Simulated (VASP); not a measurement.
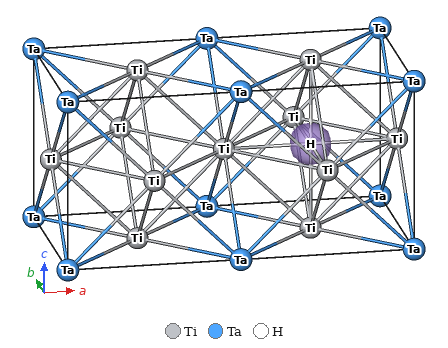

Figure. Ta2Ti6H (distorted or defective cell). Isosurface of the ELF at 0.9 (purple), seen at an oblique angle. Core shells and regions of very low density are left out. Sticks mark near contacts.

Computed pressure about −10 GPa in this cell.

Method: Kohn-Sham DFT of a periodic cell, PBEsol with D3(BJ), VASP PAW PBE potentials, recommended (VASP).

In a PAW calculation such maps are meaningful between the atoms, not at the nuclei.

### Describe the localisation domains.

The ELF exceeds this value in one region around a hydrogen nucleus, counted in one cell of 9 atoms. Any copies at cell faces, edges or corners count once. Profiles from the grid: Ti–H (2.07 Å): the ELF climbs to about 1 towards the hydrogen. Ti–Ti (2.92 Å): the ELF is about 0.25 at the midpoint: no localised pair shows between them.

Run time: the PBEsol+D3(BJ) single point behind this (9 atoms in its input) took 2.8 min on one MPI rank of Intel Xeon Platinum 8488C (Sapphire Rapids). The command was `mpirun -np 1 vasp_std > vasp.out`. The host was shared with other jobs, which can slow a run.
